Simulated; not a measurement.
Geometry relaxation, with input and output: C (part 2 of 2)

Continued. System: C (P6₃/mmc, 8 atoms in the cell). Method: DFT PBE, scalar-relativistic, plane waves, PAW, no spin polarisation; cutoff 420 eV, 12×12×4 k-mesh, Gaussian smearing of 0.02 eV. The structure derives from an entry of the Crystallography Open Database.

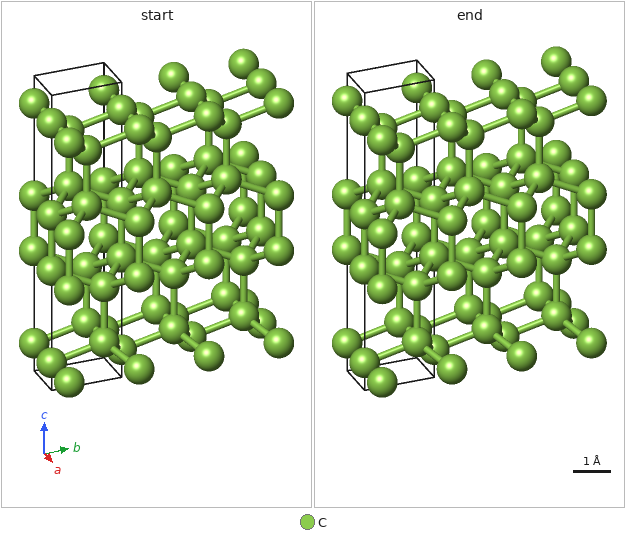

Fig. 1: Before (left) and after (right) the relaxation, at one scale (ball-and-stick view of the cell of the calculation, repeated 2 × 3 × 1, seen slightly off an axis). After 4 geometry steps the energy has fallen by 20.6 meV per cell of the calculation. Largest force component: 0.33 eV/Å at the start, 0.00031 eV/Å at the end. The pressure goes from 2.26 to 0.01 GPa. The largest moves relative to the cell, 0.006 Å, are those of C1, C2, C3 and C4. The drawn cell changes as follows: a = b 2.522 → 2.518 Å (−0.2 %), c 8.237 → 8.305 Å (+0.8 %); the volume changes by +0.5 %. Among the contacts that change: C5–C7 1.544 → 1.569 Å. The space group stays P6_3/mmc (No. 194). The energy change given includes the shifts at the re-selections in mid-walk, which come without any move. A last SCF at the same geometry on a re-selected plane-wave basis shifts the energy by next to nothing (0.0 meV per cell of the calculation). (Atoms are counted from 1 in the order of the input.)

```
basis re-selected at this cell: Δ(F+E_penalty+E_count) = -1.228e-5 eV, ΔP = +0.000 GPa vs the last step (what re-selecting the basis moved, of the pressure what is left beyond the Pulay correction that the steps carried, after the strain that the cell walked since its last selection, with what the two solves' SCF thresholds leave and, on support functions, any second-order correction that the steps lacked; it is no measure of the basis error at this ecutwfc). This SCF's stress stands 8.39e-3 GPa from its target on what of the cell is left free (relax.cell.stress_tol is 5.00e-2 GPa) and its largest allowed force component is 3.07e-4 eV/Å (relax.f_tol is 5.00e-3 eV/Å): within both
SCF converged after 6 iterations
Free energy (F): -2006.390095 eV
Harris-Foulkes:  -2006.390095 eV  (|F-HF|=6.82e-13)
Internal energy: -2006.390095 eV  (E = F + TS)
E sigma→0 (E₀):  -2006.390095 eV
Fermi energy:    15.625593 eV
--- Per-component energies (eV) ---
  E_band       = 136.856080
  E_kinetic    = 736.725272
  E_local      = -492.904948  (includes V_loc(G=0)·N_el)
  E_nonlocal   = 213.111201
  E_hartree    = 108.235720
  E_xc         = -389.416157
  E_vxc        = -483.425680  (∫ρ·V_xc dr)
  E_paw        = -793.628995  (= ΣΔE_a)
  E_vpaw       = -53.121277  (= ΣTr[D̂ρ^β])
  E_aug_tail   = 0.000070  (compensation charges beyond the density's cutoff)
  E_ewald      = -1388.512258
  E_smearing   = -0.000000  (= −TS)
  E_closure    = 0.000000  (closes the sum)
  Σ components = -2006.390095   (vs F -2006.390095, Δ=0.00e0)
--- Forces (eV/Å), atoms counted from 1 ---
  atom   1  C      0.00000000    -0.00000000     0.00030723
  atom   2  C      0.00000000     0.00000000     0.00030723
  atom   3  C      0.00000000    -0.00000000    -0.00030723
  atom   4  C      0.00000000     0.00000000    -0.00030723
  atom   5  C     -0.00000000     0.00000000    -0.00027619
  atom   6  C      0.00000000    -0.00000000    -0.00027619
  atom   7  C     -0.00000000     0.00000000     0.00027619
  atom   8  C      0.00000000    -0.00000000     0.00027619
  max |Σ_I F_I| component: 1.30e-16 eV/Å
--- Stress (GPa, compression-positive) ---
        0.008387      -0.000000       0.000000
       -0.000000       0.008387       0.000000
        0.000000       0.000000       0.006232
  P = ⅓ Tr σ = 0.0077 GPa (0.077 kbar)
--- Band table (eV; the first three rows and the last of 57) ---
  k-point 0: bands = ["-8.1994", "-6.5631", "-6.4596", "-2.5549", "-0.1084", "6.5308", "6.6249", "10.4292", "10.4292", "11.5240", "11.5240", "11.6311", "11.6311", "13.1355", "13.3546", "13.3546", "18.6552", "18.6552", "18.8225", "20.4667", "20.4667", "20.9362", "21.2587", "21.2587"]
  k-point 1: bands = ["-8.0930", "-7.2467", "-5.5807", "-3.2957", "0.8108", "4.4885", "8.7055", "10.5057", "10.5057", "11.0942", "11.0942", "12.1398", "12.1398", "12.4118", "13.1689", "13.1689", "18.8757", "18.8757", "19.2457", "20.0682", "20.0682", "20.6745", "21.5598", "21.5598"]
  k-point 2: bands = ["-7.7745", "-7.7745", "-4.4812", "-4.4812", "2.5259", "2.5259", "10.7313", "10.7313", "10.7313", "10.7313", "10.7401", "10.7401", "12.7082", "12.7082", "12.7082", "12.7082", "19.4209", "19.4209", "19.4209", "19.4209", "20.0353", "20.0353", "21.6944", "21.6944"]
  k-point 56: bands = ["-0.8368", "-0.8368", "-0.6189", "-0.6189", "1.6647", "1.6647", "2.3795", "2.3795", "4.0182", "4.0182", "4.8355", "4.8355", "7.9447", "7.9447", "8.2901", "8.2901", "18.4995", "18.4995", "23.0548", "23.0548", "24.0426", "24.0426", "25.0272", "25.0272"]
--- Relaxed structure (5 steps of the walk, 5 accepted, 2 SCFs on fresh bases) ---
  F+E_penalty+E_count = -2006.39009522 eV   max|allowed force component| = 3.072e-4 eV/Å   (the final SCF, on the basis selected at the relaxed cell)
  cell:  # Å, volume = 45.6002 Å³
    - [2.5180184914255643, -2.882080183311811e-11, 0.0]
    - [-1.2590092456878226, 2.180667980787918, 0.0]
    - [0.0, 0.0, 8.30458818241293]
  atoms:
    - { symbol: C, position: [-4.321046138812374e-34, -1.564195981649516e-33, 0.09296816410809723] }
    - { symbol: C, position: [1.8628730570113637e-34, 1.4925534176015126e-33, 0.5929681641080972] }
    - { symbol: C, position: [-3.765380693421062e-34, -1.5421521157888572e-33, 0.4070318358919026] }
    - { symbol: C, position: [4.8097791781848805e-34, 1.5219452387519735e-33, 0.9070318358919026] }
    - { symbol: C, position: [0.33333333333333326, 0.6666666666666666, 0.15552856257666675] }
    - { symbol: C, position: [0.6666666666666666, 0.33333333333333326, 0.6555285625766666] }
    - { symbol: C, position: [0.33333333333333326, 0.6666666666666666, 0.3444714374233331] }
    - { symbol: C, position: [0.6666666666666666, 0.33333333333333326, 0.8444714374233332] }
```

### Trajectory as extended XYZ (Å, eV, eV/Å), 7 frames, from step=1 to step=7
```
8
Lattice="2.5221 0.0000 0.0000 -1.2610 2.1842 0.0000 0.0000 0.0000 8.2371" Properties=species:S:1:pos:R:3:forces:R:3 step=1 energy=-2006.36950 pressure_GPa=2.26
C     0.0000    0.0000    0.7722    0.0000   0.0000  -0.3294
C     0.0000    0.0000    4.8908    0.0000   0.0000  -0.3294
C     0.0000    0.0000    3.3463    0.0000   0.0000   0.3294
C     0.0000    0.0000    7.4649    0.0000   0.0000   0.3294
C     0.0000    1.4561    1.2870    0.0000   0.0000  -0.3181
C     1.2610    0.7281    5.4056    0.0000   0.0000  -0.3181
C     0.0000    1.4561    2.8315    0.0000   0.0000   0.3181
C     1.2610    0.7281    6.9501    0.0000   0.0000   0.3181
8
Lattice="2.5142 0.0000 0.0000 -1.2571 2.1773 0.0000 0.0000 0.0000 8.3137" Properties=species:S:1:pos:R:3:forces:R:3 step=2 energy=-2006.38343 pressure_GPa=0.76
C     0.0000    0.0000    0.7720    0.0000   0.0000   0.1278
C     0.0000    0.0000    4.9289    0.0000   0.0000   0.1278
C     0.0000    0.0000    3.3849    0.0000   0.0000  -0.1278
C     0.0000    0.0000    7.5417    0.0000   0.0000  -0.1278
C     0.0000    1.4515    1.2992    0.0000   0.0000  -0.3603
C     1.2571    0.7258    5.4561    0.0000   0.0000  -0.3603
C     0.0000    1.4515    2.8577    0.0000   0.0000   0.3603
C     1.2571    0.7258    7.0145    0.0000   0.0000   0.3603
8
Lattice="2.5175 0.0000 0.0000 -1.2587 2.1802 0.0000 0.0000 0.0000 8.2995" Properties=species:S:1:pos:R:3:forces:R:3 step=3 energy=-2006.38751 pressure_GPa=0.39
C     0.0000    0.0000    0.7715    0.0000   0.0000   0.0441
C     0.0000    0.0000    4.9212    0.0000   0.0000   0.0441
C     0.0000    0.0000    3.3782    0.0000   0.0000  -0.0441
C     0.0000    0.0000    7.5280    0.0000   0.0000  -0.0441
C     0.0000    1.4535    1.2941    0.0000   0.0000  -0.1892
C     1.2587    0.7267    5.4438    0.0000   0.0000  -0.1892
C     0.0000    1.4535    2.8557    0.0000   0.0000   0.1892
C     1.2587    0.7267    7.0054    0.0000   0.0000   0.1892
8
Lattice="2.5180 0.0000 0.0000 -1.2590 2.1807 0.0000 0.0000 0.0000 8.3034" Properties=species:S:1:pos:R:3:forces:R:3 step=4 energy=-2006.38854 pressure_GPa=0.01
C     0.0000    0.0000    0.7720    0.0000   0.0000  -0.0008
C     0.0000    0.0000    4.9237    0.0000   0.0000  -0.0008
C     0.0000    0.0000    3.3798    0.0000   0.0000   0.0008
C     0.0000    0.0000    7.5315    0.0000   0.0000   0.0008
C     0.0000    1.4538    1.2914    0.0000   0.0000  -0.0003
C     1.2590    0.7269    5.4432    0.0000   0.0000  -0.0003
C     0.0000    1.4538    2.8603    0.0000   0.0000   0.0003
C     1.2590    0.7269    7.0120    0.0000   0.0000   0.0003
8
Lattice="2.5180 0.0000 0.0000 -1.2590 2.1807 0.0000 0.0000 0.0000 8.3034" Properties=species:S:1:pos:R:3:forces:R:3 step=5 energy=-2006.39012 pressure_GPa=0.07
C     0.0000    0.0000    0.7720    0.0000   0.0000   0.0007
C     0.0000    0.0000    4.9237    0.0000   0.0000   0.0007
C     0.0000    0.0000    3.3798    0.0000   0.0000  -0.0007
C     0.0000    0.0000    7.5315    0.0000   0.0000  -0.0007
C     0.0000    1.4538    1.2914    0.0000   0.0000  -0.0013
C     1.2590    0.7269    5.4432    0.0000   0.0000  -0.0013
C     0.0000    1.4538    2.8603    0.0000   0.0000   0.0013
C     1.2590    0.7269    7.0120    0.0000   0.0000   0.0013
8
Lattice="2.5180 0.0000 0.0000 -1.2590 2.1807 0.0000 0.0000 0.0000 8.3046" Properties=species:S:1:pos:R:3:forces:R:3 step=6 energy=-2006.39008 pressure_GPa=0.01
C     0.0000    0.0000    0.7721    0.0000   0.0000   0.0003
C     0.0000    0.0000    4.9244    0.0000   0.0000   0.0003
C     0.0000    0.0000    3.3802    0.0000   0.0000  -0.0003
C     0.0000    0.0000    7.5325    0.0000   0.0000  -0.0003
C     0.0000    1.4538    1.2916    0.0000   0.0000  -0.0003
C     1.2590    0.7269    5.4439    0.0000   0.0000  -0.0003
C     0.0000    1.4538    2.8607    0.0000   0.0000   0.0003
C     1.2590    0.7269    7.0130    0.0000   0.0000   0.0003
8
Lattice="2.5180 0.0000 0.0000 -1.2590 2.1807 0.0000 0.0000 0.0000 8.3046" Properties=species:S:1:pos:R:3:forces:R:3 step=7 energy=-2006.39009 pressure_GPa=0.01
C     0.0000    0.0000    0.7721    0.0000   0.0000   0.0003
C     0.0000    0.0000    4.9244    0.0000   0.0000   0.0003
C     0.0000    0.0000    3.3802    0.0000   0.0000  -0.0003
C     0.0000    0.0000    7.5325    0.0000   0.0000  -0.0003
C     0.0000    1.4538    1.2916    0.0000   0.0000  -0.0003
C     1.2590    0.7269    5.4439    0.0000   0.0000  -0.0003
C     0.0000    1.4538    2.8607    0.0000   0.0000   0.0003
C     1.2590    0.7269    7.0130    0.0000   0.0000   0.0003
```

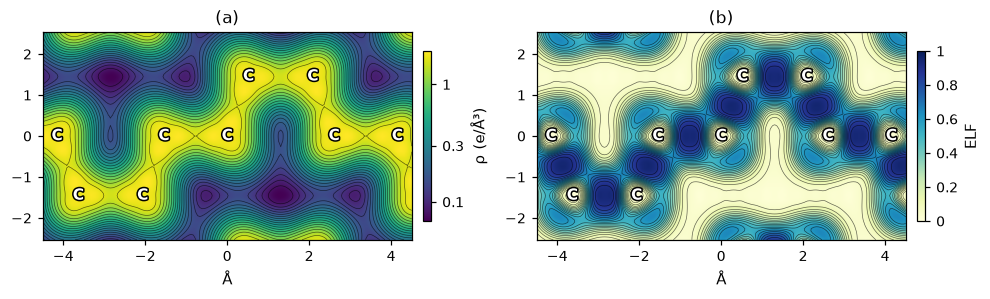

Fig. 2: (a) valence charge density (pseudo); (b) electron localisation function on the (110) plane of the conventional cell. Atoms in the plane: C. C–C (1.54 Å): ρ is about 1.6 e/Å³ halfway; the ELF peaks at about 0.95 between the atoms, which marks a covalent bond. Away from the nuclei the density in this plane falls to 0.07 e/Å³ at its lowest. The fields are those of the smooth PAW valence density.

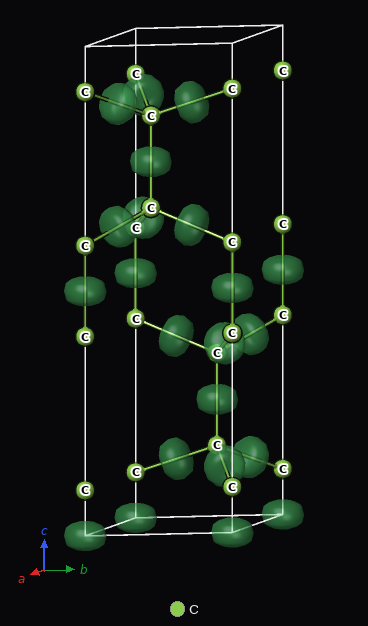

Fig. 3: Isosurface of the electron localisation function at 0.85 (green), seen slightly off an axis. Only the valence region is drawn (cores and ρ < 0.01 e/Å³ removed). Sticks mark near contacts. The outline is the cell set on symmetry axes. The ELF exceeds this value in 16 regions between bonded C–C atoms (shared pairs), counted in one cell of 8 atoms. Profiles from the grid: C–C (1.54 Å): the ELF peaks at about 0.95 between the atoms, which marks localised, shared-pair bonding.

The run was set up as follows.

### Input
```yaml
crystal:
  lattice:
    - [2.5220988435, 0.0, 0.0]
    - [-1.2610494217, 2.1842016693, 0.0]
    - [0.0, 0.0, 8.2371]
  atoms:
    - { symbol: C, position: [0.0, 0.0, 0.09375] }
    - { symbol: C, position: [0.0, 0.0, 0.59375] }
    - { symbol: C, position: [0.0, 0.0, 0.40625] }
    - { symbol: C, position: [0.0, 0.0, 0.90625] }
    - { symbol: C, position: [0.3333333333, 0.6666666667, 0.15625] }
    - { symbol: C, position: [0.6666666667, 0.3333333333, 0.65625] }
    - { symbol: C, position: [0.3333333333, 0.6666666667, 0.34375] }
    - { symbol: C, position: [0.6666666667, 0.3333333333, 0.84375] }
basis:
  ecutwfc: 420
kpoints:
  mp_grid: { grid: [12, 12, 4] }
hamiltonian:
  xc: pbe
scf:
  occupations: { method: gaussian, width: 0.02 }
output:
  forces: true
  stress: true
  eigenvalues: true
  write_density: true
  write_potential: true
  elf: true
  volumetric_format: npy
relax:
  adjacent_minimum: "off"
  f_tol: 0.005
  max_steps: 80
  cell: { stress_tol: 0.05 }
```

Command:
```bash
dft run input.yaml --threads 2 --pin off --max-ram 5120MiB --backend cpu --events-out ev --progress --plain --runs-dir out
```

### Summary

```tsv
quantity	value
outcome	converged
space group (tolerance 0.01 Å)	P6₃/mmc (194)
electrons treated	32
free energy	−2006.3901 eV
Fermi energy	15.626 eV
gap on the k-point mesh	4.54 eV
pressure	0.01 GPa
final volume	45.60 Å³
largest force (length of the vector) at the end	under 0.001 eV/Å
final cell	a = 2.518 Å, b = 2.518 Å, c = 8.305 Å, α = 90.00°, β = 90.00°, γ = 120.00°
hardware	2 threads of Intel Xeon (Sapphire Rapids), 32 GiB of memory available, shared host
wall time	10 s (CPU time 20 s)
peak memory	0.42 GiB
```
